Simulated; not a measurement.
Sn₃Se

```cif
data_structure
_symmetry_space_group_name_H-M 'P 1'
_symmetry_Int_Tables_number 1
_cell_length_a 7.3654
_cell_length_b 7.3654
_cell_length_c 7.3654
_cell_angle_alpha 90.000
_cell_angle_beta 90.000
_cell_angle_gamma 90.000
_cell_volume 399.56
loop_
_atom_site_label
_atom_site_type_symbol
_atom_site_fract_x
_atom_site_fract_y
_atom_site_fract_z
_atom_site_occupancy
Sn1 Sn 0.50000 0.00000 0.00000 1
Sn2 Sn 0.00000 0.50000 0.00000 1
Sn3 Sn 0.00000 0.00000 0.50000 1
Sn4 Sn 0.50000 0.50000 0.50000 1
Sn5 Sn 0.75000 0.25000 0.25000 1
Sn6 Sn 0.25000 0.75000 0.25000 1
Sn7 Sn 0.25000 0.25000 0.75000 1
Sn8 Sn 0.75000 0.75000 0.75000 1
Sn9 Sn 0.25000 0.25000 0.25000 1
Sn10 Sn 0.75000 0.75000 0.25000 1
Sn11 Sn 0.75000 0.25000 0.75000 1
Sn12 Sn 0.25000 0.75000 0.75000 1
Se1 Se 0.00000 0.00000 0.00000 1
Se2 Se 0.50000 0.50000 0.00000 1
Se3 Se 0.50000 0.00000 0.50000 1
Se4 Se 0.00000 0.50000 0.50000 1
```

Space group Fm-3m; a cell that goes back to a database of computed crystals (as listed there, or changed since), not necessarily the ambient phase.

All numbers below come from an electronic-structure code, Kohn-Sham DFT of a periodic cell, PBEsol, built-in PAW.

> What will maps of the valence pseudo-density and electron localisation function show?

Sn–Se (3.19 Å): the density is about 0.17 e/Å³ at the midpoint; the ELF is about 0.30 at the midpoint.

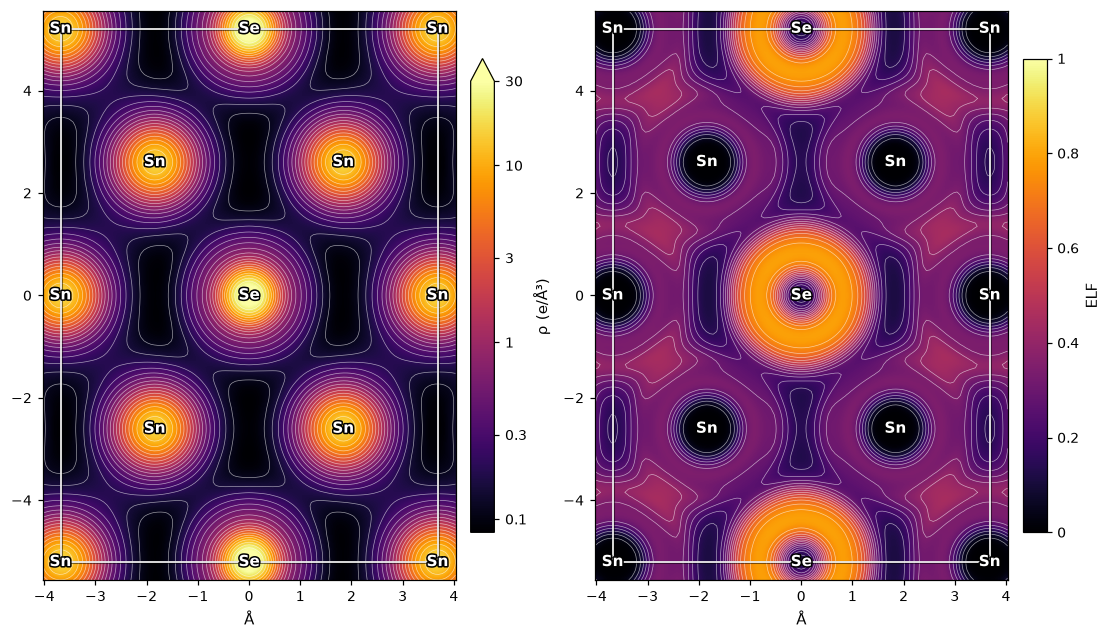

Computed valence pseudo-density and electron localisation function on the (110) plane of the conventional cell, in this order. 

Core electrons are frozen (PAW), and the valence fields are smoothed inside the atomic spheres.

Time and hardware: a run of the PBEsol single point behind this (4 atoms in its input) needed 2.8 s of wall time on one thread of Intel Xeon at 2.3 GHz, with a peak memory of 0.42 GiB. Launch command: `dft run input.yaml --threads 1 --pin off --max-ram 3584MiB --backend cpu --events-out ev --progress --plain --runs-dir out`. The host was shared, so the time is rough. The program was a development build.
